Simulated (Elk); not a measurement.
## Run report: CrCuSe2, single-point calculation (part 2 of 2)

The same run, continued: CrCuSe2 (R3m, 4 atoms in the cell); DFT, LDA (Perdew-Wang), all-electron APW+lo, Dirac cores, scalar-relativistic bands, spin-polarised (Elk 11.2.3 (patched build)); R·Gmax 7.5, 7×7×7 k-mesh, collinear spins. The structure derives from an entry of the Crystallography Open Database. It belongs to a series of runs on one base structure; here: magnetic structure factors without spin-orbit coupling, Elk.

Geometry of the input (Å; fractional positions):
```
1.8380  1.0612  6.4567
-1.8380  1.0612  6.4567
0.0000  -2.1223  6.4567
Cr 0.0000  0.0000  0.0000
Cu 0.1440  0.1440  0.1440
Se 0.2610  0.2610  0.2610
Se 0.7390  0.7390  0.7390
```

## INFO.OUT, continued
```
Energies :
 Fermi                       :     0.20634031118261
 sum of occupied eigenvalues :     -4370.3595220821
 electron kinetic            :      7695.8450473185
 core electron kinetic       :      7004.6190187379
 Coulomb                     :     -14971.502194838
 Coulomb potential           :     -11707.290572868
 nuclear-nuclear             :     -1006.5345163100
 electron-nuclear            :     -16243.257125873
 Hartree                     :      2278.2894473451
 Madelung                    :     -9117.8569084036
 xc potential                :     -358.81676581786
 xc effective B-field        :    -0.94216702871719E-01
 external B-field            :      0.0000000000000
 exchange                    :     -269.67144128799
 correlation                 :     -10.691175461809
 electron entropic           :    -0.61703793026510E-03
 total energy                :     -7556.0203813068
 (external B-field energy excluded from total)

Charges :
 core                        :    58.00000000
 valence                     :    63.00000000
 interstitial                :    10.54697988
 muffin-tins (core leakage)
  species : 1 (Cr)
   atom 1                    :    20.95666476     ( -0.7224276857E-06)
  species : 2 (Cu)
   atom 1                    :    26.77668561     (  0.2046605141E-02)
  species : 3 (Se)
   atom 1                    :    31.39555739     (  0.1079893109E-02)
   atom 2                    :    31.32411237     (  0.1082185734E-02)
 total in muffin-tins        :    110.4530201
 total calculated charge     :    120.9956081
 total charge                :    121.0000000
 error                       :   0.4391876048E-02

Moments :
 interstitial                :   0.4922433090
 muffin-tins
  species : 1 (Cr)
   atom 1                    :    2.037645152
  species : 2 (Cu)
   atom 1                    :   0.9717140659E-03
  species : 3 (Se)
   atom 1                    :  -0.1221249021E-01
   atom 2                    :  -0.2613633791E-02
 total in muffin-tins        :    2.023790742
 total moment                :    2.516034051

┌─────────────────┐
│ Loop number : 2 │
└─────────────────┘

Energies :
 Fermi                       :     0.20458025679294
 sum of occupied eigenvalues :     -4370.4614952240
 electron kinetic            :      7696.2355060059
 core electron kinetic       :      7004.4909564913
 Coulomb                     :     -14972.147662378
 Coulomb potential           :     -11706.889500298
 nuclear-nuclear             :     -1006.5345163100
 electron-nuclear            :     -16244.959254950
 Hartree                     :      2279.3461088818
 Madelung                    :     -9118.7029122293
 xc potential                :     -359.70951433642
 xc effective B-field        :    -0.96573124248623E-01
 external B-field            :      0.0000000000000
 exchange                    :     -269.73518138013
 correlation                 :     -10.692892813177
 electron entropic           :    -0.58446756716862E-03
 total energy                :     -7556.3408150332
 (external B-field energy excluded from total)

Charges :
 core                        :    58.00000000
 valence                     :    63.00000000
 interstitial                :    10.50623010
 muffin-tins (core leakage)
  species : 1 (Cr)
   atom 1                    :    20.98723108     ( -0.7224408307E-06)
  species : 2 (Cu)
   atom 1                    :    26.80765743     (  0.2039220238E-02)
  species : 3 (Se)
   atom 1                    :    31.38388927     (  0.1080074171E-02)
   atom 2                    :    31.31499212     (  0.1082218680E-02)
 total in muffin-tins        :    110.4937699
 total calculated charge     :    120.9956133
 total charge                :    121.0000000
 error                       :   0.4386708935E-02

Moments :
 interstitial                :   0.4923989643
 muffin-tins
  species : 1 (Cr)
   atom 1                    :    2.065139426
  species : 2 (Cu)
   atom 1                    :   0.2217915771E-02
  species : 3 (Se)
   atom 1                    :  -0.1320929528E-01
   atom 2                    :  -0.2845568138E-02
 total in muffin-tins        :    2.051302478
 total moment                :    2.543701443

RMS change in Kohn-Sham potential (target) :   0.2742607430     (  0.1000000000E-05)
Absolute change in total energy (target)   :   0.3204337264     (  0.1000000000E-04)

[... loops left out ...]

┌──────────────────┐
│ Loop number : 21 │
└──────────────────┘

Energies :
 Fermi                       :     0.24214394669033
 sum of occupied eigenvalues :     -4364.3589025086
 electron kinetic            :      7708.6179793162
 core electron kinetic       :      7004.9769235018
 Coulomb                     :     -14982.621647653
 Coulomb potential           :     -11700.100445458
 nuclear-nuclear             :     -1006.5345163100
 electron-nuclear            :     -16272.926138434
 Hartree                     :      2296.8390070914
 Madelung                    :     -9132.5714249237
 xc potential                :     -372.72757385870
 xc effective B-field        :    -0.14886229299282
 external B-field            :      0.0000000000000
 exchange                    :     -270.82666173095
 correlation                 :     -10.721008856811
 electron entropic           :    -0.20400207475073E-03
 total energy                :     -7555.5515429265
 (external B-field energy excluded from total)

Charges :
 core                        :    58.00000000
 valence                     :    63.00000000
 interstitial                :    9.818244639
 muffin-tins (core leakage)
  species : 1 (Cr)
   atom 1                    :    21.67122455     ( -0.7226414649E-06)
  species : 2 (Cu)
   atom 1                    :    27.26193826     (  0.1908142516E-02)
  species : 3 (Se)
   atom 1                    :    31.12249132     (  0.1055833591E-02)
   atom 2                    :    31.12610123     (  0.1056334075E-02)
 total in muffin-tins        :    111.1817554
 total calculated charge     :    120.9957638
 total charge                :    121.0000000
 error                       :   0.4236216582E-02

Moments :
 interstitial                :   0.4629608343
 muffin-tins
  species : 1 (Cr)
   atom 1                    :    2.618496034
  species : 2 (Cu)
   atom 1                    :   0.5109326304E-03
  species : 3 (Se)
   atom 1                    :  -0.6752657516E-01
   atom 2                    :  -0.2350773201E-01
 total in muffin-tins        :    2.527972659
 total moment                :    2.990933494

RMS change in Kohn-Sham potential (target) :   0.1388905160E-06 (  0.1000000000E-05)
Absolute change in total energy (target)   :   0.8988990885E-06 (  0.1000000000E-04)

Convergence targets achieved

┌──────────────────┐
│ Loop number : 22 │
└──────────────────┘

Energies :
 Fermi                       :     0.24214397009358
 sum of occupied eigenvalues :     -4364.3588984195
 electron kinetic            :      7708.6179803031
 core electron kinetic       :      7004.9769261263
 Coulomb                     :     -14982.621644422
 Coulomb potential           :     -11700.100443782
 nuclear-nuclear             :     -1006.5345163100
 electron-nuclear            :     -16272.926133592
 Hartree                     :      2296.8390054800
 Madelung                    :     -9132.5714225308
 xc potential                :     -372.72757224387
 xc effective B-field        :    -0.14886288422879
 external B-field            :      0.0000000000000
 exchange                    :     -270.82666190430
 correlation                 :     -10.721008788694
 electron entropic           :    -0.20400122106409E-03
 total energy                :     -7555.5515388131
 (external B-field energy excluded from total)

Charges :
 core                        :    58.00000000
 valence                     :    63.00000000
 interstitial                :    9.818244593
 muffin-tins (core leakage)
  species : 1 (Cr)
   atom 1                    :    21.67122427     ( -0.7226412464E-06)
  species : 2 (Cu)
   atom 1                    :    27.26193829     (  0.1908142549E-02)
  species : 3 (Se)
   atom 1                    :    31.12249132     (  0.1055833594E-02)
   atom 2                    :    31.12610152     (  0.1056334053E-02)
 total in muffin-tins        :    111.1817554
 total calculated charge     :    120.9957638
 total charge                :    121.0000000
 error                       :   0.4236216574E-02

Moments :
 interstitial                :   0.4629617305
 muffin-tins
  species : 1 (Cr)
   atom 1                    :    2.618501805
  species : 2 (Cu)
   atom 1                    :   0.5093996576E-03
  species : 3 (Se)
   atom 1                    :  -0.6752889259E-01
   atom 2                    :  -0.2350951802E-01
 total in muffin-tins        :    2.527972794
 total moment                :    2.990934524

┌──────────────────────────────┐
│ Self-consistent loop stopped │
└──────────────────────────────┘

Warning : core states of species 2 leak from the muffin-tin :   0.1908142549E-02

Warning : core states of species 3 leak from the muffin-tin :   0.1056334053E-02

Wrote STATE.OUT
```

## File SYMCRYS.OUT
```
(translation vectors and rotation matrices are in lattice coordinates)

   6 : nsymcrys

Crystal symmetry :    1
 spatial translation :
   0.000000000       0.000000000       0.000000000
 spatial rotation :
   1   0   0
   0   1   0
   0   0   1
 global spin rotation :
   1   0   0
   0   1   0
   0   0   1

Crystal symmetry :    2
 spatial translation :
   0.000000000       0.000000000       0.000000000
 spatial rotation :
   0   0   1
   0   1   0
   1   0   0
 global spin rotation :
   1   0   0
   0   1   0
   0   0   1

Crystal symmetry :    3
 spatial translation :
   0.000000000       0.000000000       0.000000000
 spatial rotation :
   0   0   1
   1   0   0
   0   1   0
 global spin rotation :
   1   0   0
   0   1   0
   0   0   1

Crystal symmetry :    4
 spatial translation :
   0.000000000       0.000000000       0.000000000
 spatial rotation :
   0   1   0
   0   0   1
   1   0   0
 global spin rotation :
   1   0   0
   0   1   0
   0   0   1

Crystal symmetry :    5
 spatial translation :
   0.000000000       0.000000000       0.000000000
 spatial rotation :
   0   1   0
   1   0   0
   0   0   1
 global spin rotation :
   1   0   0
   0   1   0
   0   0   1

Crystal symmetry :    6
 spatial translation :
   0.000000000       0.000000000       0.000000000
 spatial rotation :
   1   0   0
   0   0   1
   0   1   0
 global spin rotation :
   1   0   0
   0   1   0
   0   0   1
```

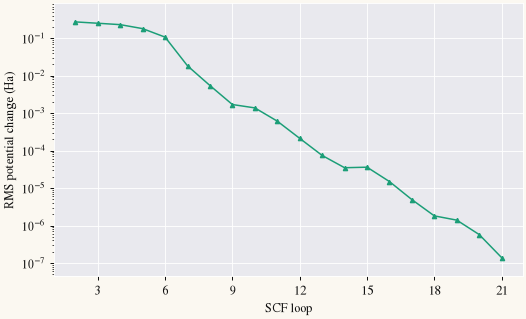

Fig. 1: Convergence of the self-consistent field: RMS potential change against the SCF loop. The residual falls almost steadily, with no more than small rises.

## Key numbers

- outcome: converged
- space group (tolerance 0.01 Å): R3m (160)
- total energy: −7555.551539 hartree
- Fermi energy: 0.242144 hartree
- wall time: 5.3 min (CPU time 10 min)
- peak memory: 0.29 GiB

The electronic state found may not be the lowest one. Warnings of the run: core states of species 2 leak from the muffin-tin; core states of species 3 leak from the muffin-tin.

Hardware used: 2 threads of AMD EPYC 7R13 (Zen 3). The host was shared with other jobs.
